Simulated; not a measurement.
**Geometry relaxation, with input and output: LiMnO2 (part 1 of 3)**

The run: geometry relaxation of LiMnO2 (Pmmn, 8 atoms in the cell). Method and program: DFT PBE, scalar-relativistic, plane waves, PAW, spin-polarised.

The structure derives from an entry of the Crystallography Open Database. It belongs to a series of runs on one base structure; here: structure reported for this formula (Pmmn, No. 59). Figures and captions count atoms from 1; the log counts them from 0 in places.

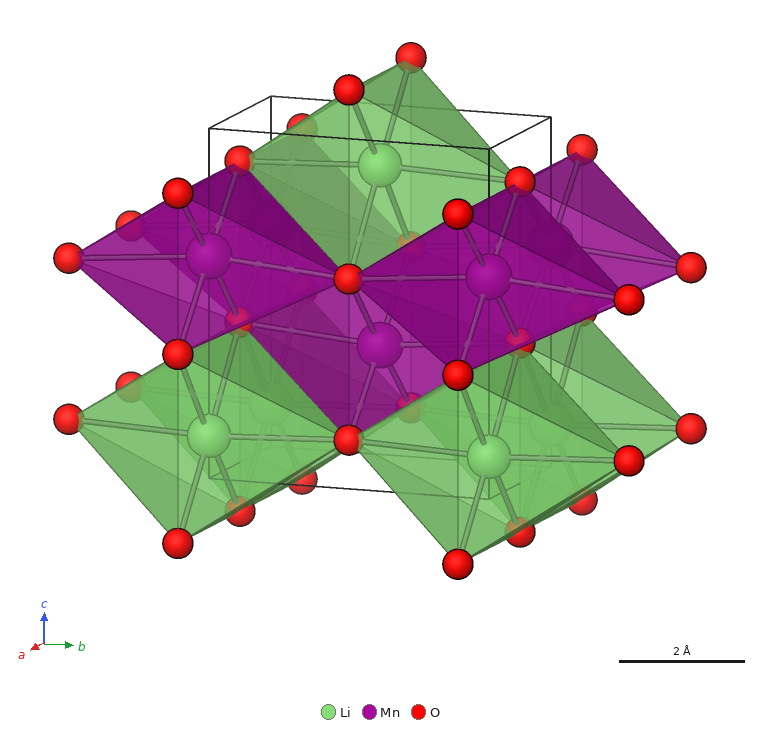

**Figure 1.** The structure as given in the input (polyhedral view of the cell of the calculation, seen slightly off an axis; polyhedra are completed across the faces of the cell). An atom can appear more than once, as a periodic image.

The input:
```yaml
crystal:
  lattice:
    - [2.8097942592, 0.0, 0.0]
    - [0.0, 4.798643278, 0.0]
    - [0.0, 0.0, 5.7226541076]
  atoms:
    - { symbol: Li, position: [0.5, 0.5, 0.8783281602] }
    - { symbol: Li, position: [0.0, 0.0, 0.1216718398] }
    - { symbol: Mn, position: [0.5, 0.5, 0.36455419], spin: 3.45 }
    - { symbol: Mn, position: [0.0, 0.0, 0.63544581], spin: 3.45 }
    - { symbol: O, position: [0.5, 0.0, 0.8605769013] }
    - { symbol: O, position: [0.0, 0.5, 0.1394230987] }
    - { symbol: O, position: [0.5, 0.0, 0.4004778201], spin: 0.17 }
    - { symbol: O, position: [0.0, 0.5, 0.5995221799], spin: 0.17 }
basis:
  ecutwfc: 420
kpoints:
  mp_grid: { grid: [12, 8, 6] }
hamiltonian:
  xc: pbe
scf:
  occupations: { method: gaussian, width: 0.02 }
output:
  forces: true
  stress: true
  eigenvalues: true
  populations: true
magnetization:
  spin_polarized: true
relax:
  adjacent_minimum: "off"
  f_tol: 0.01
  max_steps: 80
  cell: { stress_tol: 0.05 }
```

Run as:
```bash
dft run input.yaml --threads 1 --pin off --max-ram 2560MiB --backend cpu --events-out ev --progress --plain --runs-dir out
```

Output:
```
Engine: dft, aarch64-unknown-linux-gnu
Pseudopotentials: kind: paw
Pseudopotential: Li, paw, valence charge 3, recommended cutoff 420 eV (normal), Li.paw
Pseudopotential: Mn, paw, valence charge 15, recommended cutoff 420 eV (normal), Mn.paw
Pseudopotential: O, paw, valence charge 6, recommended cutoff 420 eV (normal), O.paw
Functional definition: PBE
  parameter kappa = 0.804
  parameter beta = 0.06672455060314922
  exchange = pbe_x(kappa = kappa, mu = beta*pi^2/3)
  correlation = pbe_c(beta = beta)
Crystal: 8 atoms, lattice volume = 77.160 Å³
Basis set: ecut = 420 eV, 1531 PW (Γ), exchange–correlation on 40×72×80 points (8 copies of the dense FFT grid, shifted against one another)
Bands: 42, of which v1, the nominal top of the filled ones, is band 30 counted from 1 (29 counted from 0)
Symmetry: 8 space group operations
Space group: Pmmn (ITA 59), of the structure as read, at distance tolerance 4.3e-5 Å
Magnetic group: BNS 59.405 (UNI 503), of the structure as read, at distance tolerance 4.3e-5 Å
k-points: 140 of 576
Non-local potential: Li, projectors of the file, l = 0: 3, l = 1: 2, l = 2: 1
Non-local potential: Mn, projectors of the file, l = 0: 3, l = 1: 2, l = 2: 3, l = 3: 1
Non-local potential: O, projectors of the file, l = 0: 2, l = 1: 2, l = 2: 1
PAW form: soft (Blöchl's): semilocal exchange-correlation on the pseudo side does not see the compensation charge
PAW one-centre angular grid: Li, 110 points (default); XC on 64 Gauss nodes
PAW one-centre angular grid: Mn, 590 points (default); XC on 64 Gauss nodes
PAW one-centre angular grid: O, 110 points (default); XC on 64 Gauss nodes
Initial density: superposition of atomic densities (chi_scale 0.1, normalization cell, long waves kept (reshape's long-wave potential 0.25 eV rms))
Starting moments: Σ|m| = 7.24 μB on 4 of 8 sites
Initial wavefunctions: pseudopotential atomic-orbital guess
Functional: x = pbe(κ = 0.804, μ = 0.2195149727645171), c = pbe(β = 0.06672455060314922)
SCF iter   1: F=—  HF=-10480.380437 eV  |F-HF|=—  |Δ(HF+E_count)|=         —  Δρ=1.15e-1 (↑1.15e-1 ↓6.35e-2)  dr2=2.00e1  dr2_m=9.62e-1  M=7.285 μB ∫|m|=7.384 μB  β_m=0.30  ethr=3.10e-3  ⟨swp⟩=5.9  Hψ=41356  notcnv=0
Mixer restart at iter 1: flushing history
preconditioner: auto → Kerker (q_TF=auto, 2.616 Å⁻¹)  [metal: Δε(μ)=0.003 eV  Ē_g=11.586 eV  σ=0.020 eV  W_gap=0.07  n_scr=24 (ndim 8)  ℏωp=26.7 eV  f_vac=0.000  D(μ)=6.39/eV (n_scr^D=72)]
spin=Collinear: Kerker preconditioning applied to the charge; magnetization (m = ρ↑ − ρ↓) channel mixes plain (no charge-response kernel on spin).
SCF iter   2: F=—  HF=-10479.170099 eV  |F-HF|=—  |Δ(HF+E_count)|=    1.21e0  Δρ=5.74e-2 (↑5.74e-2 ↓2.57e-2)  dr2=4.18e0  dr2_m=4.97e-1  M=7.556 μB ∫|m|=7.609 μB  β_m=0.41  ethr=3.10e-3  ⟨swp⟩=3.0  Hψ=27268  notcnv=0  defer=1210
SCF iter   3: F=—  HF=-10480.066539 eV  |F-HF|=—  |Δ(HF+E_count)|=   8.96e-1  Δρ=2.64e-2 (↑2.64e-2 ↓1.62e-2)  dr2=6.36e-1  dr2_m=1.91e-1  M=7.928 μB ∫|m|=7.966 μB  β_m=0.70  ethr=3.10e-3  ⟨swp⟩=3.3  Hψ=23092  notcnv=0  defer=1192
SCF iter   4: F=—  HF=-10481.363628 eV  |F-HF|=—  |Δ(HF+E_count)|=    1.30e0  Δρ=1.11e-2 (↑8.60e-3 ↓1.11e-2)  dr2=2.41e-1  dr2_m=1.78e-2  M=8.000 μB ∫|m|=8.056 μB  β_m=0.85  ethr=1.06e-3  ⟨swp⟩=2.2  Hψ=21181  notcnv=0  defer=1178
SCF iter   5: F=—  HF=-10481.524052 eV  |F-HF|=—  |Δ(HF+E_count)|=         —  Δρ=5.86e-3 (↑3.78e-3 ↓5.86e-3)  dr2=8.45e-2  dr2_m=3.20e-3  M=8.000 μB ∫|m|=8.076 μB  β_m=0.85  ethr=4.01e-4  ⟨swp⟩=2.1  Hψ=19203  notcnv=0  defer=1175
Mixer restart at iter 5: flushing history
SCF iter   6: F=—  HF=-10481.520337 eV  |F-HF|=—  |Δ(HF+E_count)|=   3.71e-3  Δρ=3.61e-3 (↑3.61e-3 ↓2.01e-3)  dr2=2.90e-2  dr2_m=2.03e-3  M=8.000 μB ∫|m|=8.079 μB  β_m=0.89  ethr=1.41e-4  ⟨swp⟩=3.1  Hψ=20405  notcnv=0  defer=1176
SCF iter   7: F=—  HF=-10481.517805 eV  |F-HF|=—  |Δ(HF+E_count)|=   2.53e-3  Δρ=1.84e-3 (↑1.84e-3 ↓1.26e-3)  dr2=1.13e-2  dr2_m=1.33e-4  M=8.000 μB ∫|m|=8.077 μB  β_m=0.85  ethr=4.84e-5  ⟨swp⟩=2.8  Hψ=23437  notcnv=0  defer=1176
SCF iter   8: F=—  HF=-10481.516071 eV  |F-HF|=—  |Δ(HF+E_count)|=   1.73e-3  Δρ=7.11e-4 (↑7.11e-4 ↓6.30e-4)  dr2=3.30e-3  dr2_m=1.39e-5  M=8.000 μB ∫|m|=8.078 μB  β_m=0.87  ethr=1.88e-5  ⟨swp⟩=2.2  Hψ=20891  notcnv=0  defer=1176
SCF iter   9: F=—  HF=-10481.515738 eV  |F-HF|=—  |Δ(HF+E_count)|=   3.33e-4  Δρ=2.79e-4 (↑2.79e-4 ↓2.77e-4)  dr2=6.39e-4  dr2_m=3.14e-6  M=8.000 μB ∫|m|=8.077 μB  β_m=0.93  ethr=5.50e-6  ⟨swp⟩=2.0  Hψ=15102  notcnv=0  defer=1176
SCF iter  10: F=—  HF=-10481.515671 eV  |F-HF|=—  |Δ(HF+E_count)|=   6.76e-5  Δρ=1.85e-4 (↑1.58e-4 ↓1.85e-4)  dr2=7.44e-5  dr2_m=9.28e-7  M=8.000 μB ∫|m|=8.077 μB  β_m=0.97  ethr=1.06e-6  ⟨swp⟩=2.0  Hψ=16646  notcnv=0  defer=1176
SCF iter  11: F=—  HF=-10481.515823 eV  |F-HF|=—  |Δ(HF+E_count)|=   1.52e-4  Δρ=3.55e-5 (↑3.43e-5 ↓3.55e-5)  dr2=4.23e-6  dr2_m=2.01e-8  M=8.000 μB ∫|m|=8.077 μB  β_m=0.98  ethr=1.24e-7  ⟨swp⟩=2.0  Hψ=16925  notcnv=0  defer=1176
SCF iter  12: F=—  HF=-10481.515825 eV  |F-HF|=—  |Δ(HF+E_count)|=   2.44e-6  Δρ=2.13e-5 (↑2.13e-5 ↓1.48e-5)  dr2=8.76e-7  dr2_m=1.57e-8  M=8.000 μB ∫|m|=8.077 μB  β_m=0.99  ethr=7.05e-9  ⟨swp⟩=2.0  Hψ=17215  notcnv=0  defer=1176
SCF iter  13: F=—  HF=-10481.515825 eV  |F-HF|=—  |Δ(HF+E_count)|=   1.98e-8  Δρ=5.28e-6 (↑5.28e-6 ↓4.77e-6)  dr2=5.43e-8  dr2_m=3.64e-10  M=8.000 μB ∫|m|=8.077 μB  β_m=0.96  ethr=1.46e-9  ⟨swp⟩=2.2  Hψ=17808  notcnv=0  defer=1176
SCF iter  14: F=-10481.515825 eV  HF=-10481.515825 eV  |F-HF|=3.87e-8  |Δ(HF+E_count)|=   2.31e-8  Δρ=4.59e-6 (↑3.86e-6 ↓4.59e-6)  dr2=4.97e-8  dr2_m=3.62e-10  M=8.000 μB ∫|m|=8.077 μB  ethr=9.05e-11  ⟨swp⟩=8.8  Hψ=48098  notcnv=0
SCF 1 converged in 14 iterations: F = -10481.515825 eV  dr2 = 4.97e-8
  greatest PAW one-centre occupation: 1.002 electrons in one spin orbital (limit 2), on the Mn atom at site 3 (counted from 0), in its partial waves of l = 1
relax step   1: F+E_penalty+E_count = -10481.51582506 eV  Δ(F+E_penalty+E_count) = +0.000e0 eV  max|allowed force component| = 1.960e-2 eV/Å  Δτ_max = 0.0000 Å  P = +0.146 GPa  Ω = 77.160 Å³  (14 SCF iters, dr2 threshold 1.00e-7 eV, accepted)
Crystal: 8 atoms, lattice volume = 77.246 Å³
Initial density: handed on by an earlier stage of this run
Starting moments: Σ|m| = 7.24 μB on 4 of 8 sites; this step starts from the density that it was given
Initial wavefunctions: those handed on with the density
iter 1 solved again at ethr=4.10e-8 eV; its pass at ethr=3.10e-3 eV (dr2=2.46e-5 eV) is discarded
SCF iter   1: F=—  HF=-10481.515594 eV  |F-HF|=—  |Δ(HF+E_count)|=         —  Δρ=2.75e-4 (↑2.75e-4 ↓1.10e-4)  dr2=2.63e-5  dr2_m=1.60e-5  M=8.000 μB ∫|m|=8.077 μB  β_m=0.65  ethr=4.10e-8  ⟨swp⟩=2.0  Hψ=49940  notcnv=0
preconditioner: auto → Resta (q_TF=auto, 2.616 Å⁻¹)  ε∞=5.8  [insulator: Δε(μ)=0.522 eV  Ē_g=12.144 eV  σ=0.020 eV  W_gap=1.00  n_scr=24 (ndim 8)  ℏωp=26.7 eV  f_vac=0.000  D(μ)=0.00/eV (n_scr^D=0)  ε∞_Penn≈5.8]
spin=Collinear: Resta preconditioning applied to the charge; magnetization (m = ρ↑ − ρ↓) channel mixes plain (no charge-response kernel on spin).
SCF iter   2: F=—  HF=-10481.515604 eV  |F-HF|=—  |Δ(HF+E_count)|=   9.39e-6  Δρ=9.86e-5 (↑9.86e-5 ↓5.32e-5)  dr2=5.14e-6  dr2_m=2.30e-6  M=8.000 μB ∫|m|=8.077 μB  β_m=0.59  ethr=4.10e-8  ⟨swp⟩=2.4  Hψ=18128  notcnv=0
SCF iter   3: F=—  HF=-10481.515609 eV  |F-HF|=—  |Δ(HF+E_count)|=   4.95e-6  Δρ=3.06e-5 (↑3.06e-5 ↓2.41e-5)  dr2=8.83e-7  dr2_m=2.44e-7  M=8.000 μB ∫|m|=8.077 μB  β_m=0.63  ethr=8.57e-9  ⟨swp⟩=2.1  Hψ=16789  notcnv=0
SCF iter   4: F=—  HF=-10481.515609 eV  |F-HF|=—  |Δ(HF+E_count)|=   6.81e-7  Δρ=1.37e-5 (↑8.59e-6 ↓1.37e-5)  dr2=3.54e-7  dr2_m=2.67e-8  M=8.000 μB ∫|m|=8.077 μB  β_m=0.82  ethr=1.47e-9  ⟨swp⟩=2.5  Hψ=19031  notcnv=0
SCF iter   5: F=—  HF=-10481.515609 eV  |F-HF|=—  |Δ(HF+E_count)|=   1.43e-7  Δρ=5.59e-6 (↑5.59e-6 ↓2.96e-6)  dr2=2.52e-8  dr2_m=7.35e-9  M=8.000 μB ∫|m|=8.077 μB  β_m=0.89  ethr=5.90e-10  ⟨swp⟩=2.1  Hψ=16340  notcnv=0
SCF iter   6: F=-10481.515609 eV  HF=-10481.515609 eV  |F-HF|=3.87e-9  |Δ(HF+E_count)|=   6.20e-9  Δρ=1.78e-6 (↑1.78e-6 ↓1.08e-6)  dr2=3.69e-9  dr2_m=5.20e-10  M=8.000 μB ∫|m|=8.077 μB  ethr=4.20e-11  ⟨swp⟩=2.0  Hψ=33062  notcnv=0
SCF 2 converged in 6 iterations: F = -10481.515609 eV  dr2 = 3.69e-9
relax step   2: F+E_penalty+E_count = -10481.51560949 eV  Δ(F+E_penalty+E_count) = +2.156e-4 eV  max|allowed force component| = 8.618e-3 eV/Å  Δτ_max = 0.0012 Å  P = +0.031 GPa  Ω = 77.246 Å³  energy of the carried Pulay correction = -3.490e-4 eV  (6 SCF iters, dr2 threshold 2.08e-7 eV, accepted)
Crystal: 8 atoms, lattice volume = 77.347 Å³
iter 1 solved again at ethr=1.38e-7 eV; its pass at ethr=3.10e-3 eV (dr2=8.30e-5 eV) is discarded
SCF iter   1: F=—  HF=-10481.515336 eV  |F-HF|=—  |Δ(HF+E_count)|=         —  Δρ=2.52e-4 (↑2.52e-4 ↓1.52e-4)  dr2=9.11e-5  dr2_m=1.01e-5  M=8.000 μB ∫|m|=8.078 μB  β_m=0.65  ethr=1.38e-7  ⟨swp⟩=2.6  Hψ=50209  notcnv=0
preconditioner: auto → Resta (q_TF=auto, 2.615 Å⁻¹)  ε∞=5.8  [insulator: Δε(μ)=0.525 eV  Ē_g=12.138 eV  σ=0.020 eV  W_gap=1.00  n_scr=26 (ndim 8)  ℏωp=26.7 eV  f_vac=0.000  D(μ)=0.00/eV (n_scr^D=0)  ε∞_Penn≈5.8]
spin=Collinear: Resta preconditioning applied to the charge; magnetization (m = ρ↑ − ρ↓) channel mixes plain (no charge-response kernel on spin).
SCF iter   2: F=—  HF=-10481.515326 eV  |F-HF|=—  |Δ(HF+E_count)|=   1.04e-5  Δρ=1.12e-4 (↑1.12e-4 ↓7.29e-5)  dr2=1.68e-5  dr2_m=1.43e-6  M=8.000 μB ∫|m|=8.078 μB  β_m=0.56  ethr=1.38e-7  ⟨swp⟩=2.6  Hψ=16226  notcnv=0
SCF iter   3: F=—  HF=-10481.515326 eV  |F-HF|=—  |Δ(HF+E_count)|=   3.60e-7  Δρ=4.13e-5 (↑4.13e-5 ↓3.24e-5)  dr2=5.04e-6  dr2_m=2.39e-7  M=8.000 μB ∫|m|=8.078 μB  β_m=0.66  ethr=2.80e-8  ⟨swp⟩=2.2  Hψ=16290  notcnv=0
SCF iter   4: F=—  HF=-10481.515325 eV  |F-HF|=—  |Δ(HF+E_count)|=   3.54e-7  Δρ=1.55e-5 (↑1.55e-5 ↓1.42e-5)  dr2=5.45e-7  dr2_m=1.19e-8  M=8.000 μB ∫|m|=8.078 μB  β_m=0.76  ethr=8.40e-9  ⟨swp⟩=2.3  Hψ=17923  notcnv=0
SCF iter   5: F=—  HF=-10481.515325 eV  |F-HF|=—  |Δ(HF+E_count)|=   1.82e-7  Δρ=6.25e-6 (↑6.25e-6 ↓4.09e-6)  dr2=5.89e-8  dr2_m=2.93e-9  M=8.000 μB ∫|m|=8.078 μB  β_m=0.78  ethr=9.08e-10  ⟨swp⟩=2.2  Hψ=16871  notcnv=0
SCF iter   6: F=-10481.515325 eV  HF=-10481.515325 eV  |F-HF|=1.21e-9  |Δ(HF+E_count)|=   2.69e-8  Δρ=2.09e-6 (↑2.09e-6 ↓1.98e-6)  dr2=7.06e-9  dr2_m=7.74e-10  M=8.000 μB ∫|m|=8.078 μB  ethr=9.82e-11  ⟨swp⟩=2.4  Hψ=37385  notcnv=0
SCF 3 converged in 6 iterations: F = -10481.515325 eV  dr2 = 7.06e-9
relax step   3: F+E_penalty+E_count = -10481.51532538 eV  Δ(F+E_penalty+E_count) = +2.841e-4 eV  max|allowed force component| = 7.289e-3 eV/Å  Δτ_max = 0.0016 Å  P = -0.058 GPa  Ω = 77.347 Å³  energy of the carried Pulay correction = -7.597e-4 eV  (6 SCF iters, dr2 threshold 6.73e-8 eV, accepted)
Crystal: 8 atoms, lattice volume = 77.350 Å³
iter 1 solved again at ethr=2.96e-8 eV; its pass at ethr=3.10e-3 eV (dr2=1.78e-5 eV) is discarded
```

Time and hardware: the PBE cell relaxation behind this (8 atoms in its input) took 7.8 min on one thread of Arm Neoverse V1, with a peak memory of 0.85 GiB. The host was shared, so the time is rough. The program was a development build.
